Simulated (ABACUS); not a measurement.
## A series of single points on LiBi

System: LiBi (P4/mmm, 2 atoms in the cell).
Method: Kohn-Sham DFT of a periodic cell, PBE, PseudoDojo NC SR 0.4.1 PBE standard, no spin polarisation (ABACUS 3.10.1).

The 7 runs differ only in the geometry, by an even scaling of the cell at fixed fractional positions. The structure derives from a Materials Project entry.

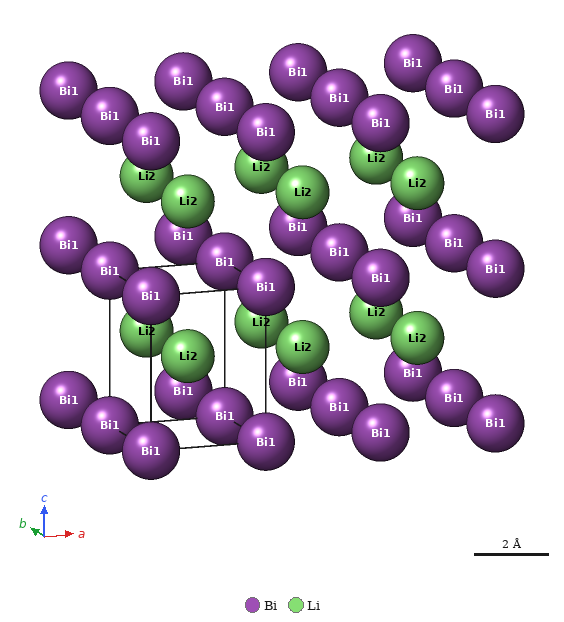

Figure 1. The structure of run 4 (spheres-only view of the cell of the calculation, repeated 3 × 2 × 2, seen slightly off an axis; atoms are numbered from 1 in the order of the input).

## Input file of run 4
```
INPUT_PARAMETERS
suffix              LiBi
calculation         scf
basis_type          pw
pseudo_dir          ./
symmetry            1
dft_functional      pbe
ecutwfc             74
pseudo_rcut         10
nspin               1
nbands              13
ks_solver           dav
smearing_method     fd
smearing_sigma      0.00367493
scf_thr             1e-08
scf_nmax            100
mixing_type         broyden
mixing_beta         0.7
cal_force           1
cal_stress          1
kpar                4
```

## File STRU of run 4
```
ATOMIC_SPECIES
Bi 208.9804 Bi.upf
Li 6.9400 Li.upf

LATTICE_CONSTANT
1.8897261246

LATTICE_VECTORS
3.3205900300 0.0000000000 0.0000000000
0.0000000000 3.3205900300 0.0000000000
0.0000000000 0.0000000000 4.3197881600

ATOMIC_POSITIONS
Direct

Bi
0.0
1
0.0000000000 0.0000000000 0.0000000000 1 1 1

Li
0.0
1
0.5000000000 0.5000000000 0.5000000000 1 1 1
```

## File KPT of run 4
```
K_POINTS
0
Gamma
8 8 6 0 0 0
```

Command:
```bash
OMP_NUM_THREADS=1 mpirun -np 4 abacus > log
```

Lattice vectors (Å) and fractional positions of run 4:
```
   3.320590    0.000000    0.000000
   0.000000    3.320590    0.000000
   0.000000    0.000000    4.319788
Bi  0.000000  0.000000  0.000000
Li  0.500000  0.500000  0.500000
```

Run 3 differs from it as follows:
```diff
-3.3205900300 0.0000000000 0.0000000000
-0.0000000000 3.3205900300 0.0000000000
-0.0000000000 0.0000000000 4.3197881600
+3.2983035194 0.0000000000 0.0000000000
+0.0000000000 3.2983035194 0.0000000000
+0.0000000000 0.0000000000 4.2907954196
```

## Results, with one run withheld

| run | volume per atom (Å³) | free energy per atom, from the lowest run given (meV) | pressure (GPa) |
| --- | --- | --- | --- |
| 1 | 22.387 | 17.77 | 3.42 |
| 2 | 22.863 | 9.18 | 2.37 |
| 3 | 23.339 | ? | ? |
| 4 | 23.816 | 0.58 | 0.58 |
| 5 | 24.292 | 0.00 | −0.18 |
| 6 | 24.768 | 1.58 | −0.87 |
| 7 | 25.245 | 5.10 | −1.49 |

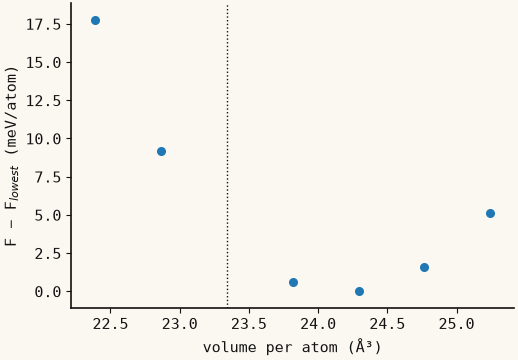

Figure 2. Free energy per atom of the runs given; the dotted line marks run 3.

Fit the runs given and predict run 3.

A cubic polynomial in V^(−2/3) (the Birch–Murnaghan form), fitted to the 6 runs given, misses them by under 0.01 meV per atom. With x = V^(−2/3) − 0.12066 Å⁻², it reads F = 0.43057 + 942.3 x + 4.4948e+05 x² + 6.8013e+05 x³ (meV per atom). At run 3 it gives 3.55 meV per atom, and the run itself gives 3.55. The slope of the fit gives a pressure −dF/dV of 1.43 GPa there, and the run prints 1.43 GPa. The fit has its minimum at 24.174 Å³ per atom, where V d²F/dV² gives 37.7 GPa. Cell shape and fractional positions are held, so this is the stiffness under even scaling; the relaxed bulk modulus wasn't computed.

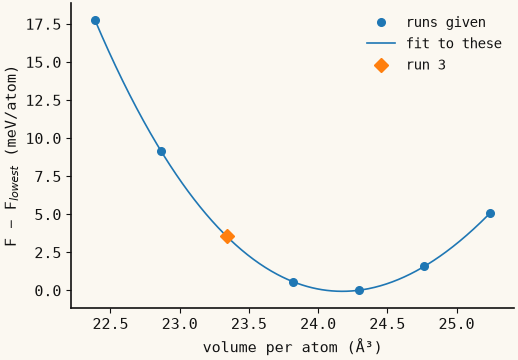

Figure 3. The fit and the withheld run.

## Some lines of the output (run 3)
```
[...]
                          Volume (Bohr^3) = 315.004
                             Volume (A^3) = 46.6787
 E_Fermi        0.6389903227         8.6939093552
 E_Fermi        0.6324638768         8.6051125033
 E_Fermi        0.6326862588         8.6081381654
 E_Fermi        0.6326898483         8.6081870036
 E_Fermi        0.6327203189         8.6086015773
 E_KS(sigma->0) -178.5688272307      -2429.5535355154
 E_Fermi        0.6327157327         8.6085391788
 final etot is -2429.555925 eV
 EFERMI = 8.6085391788 eV
 TOTAL-PRESSURE: 14.285172 KBAR
 !FINAL_ETOT_IS -2429.5559249613529573 eV
```

Notes: Spin–orbit coupling is left out, which matters for Bi.

Time and hardware: 7 timed runs behind this (PBE equation of state; inputs of 2 atoms) needed 7.5 to 7.9 s of wall time each (median 7.7 s), on 4 MPI ranks of Intel Xeon Platinum 8488C (Sapphire Rapids). The hosts were shared, so the times are rough.
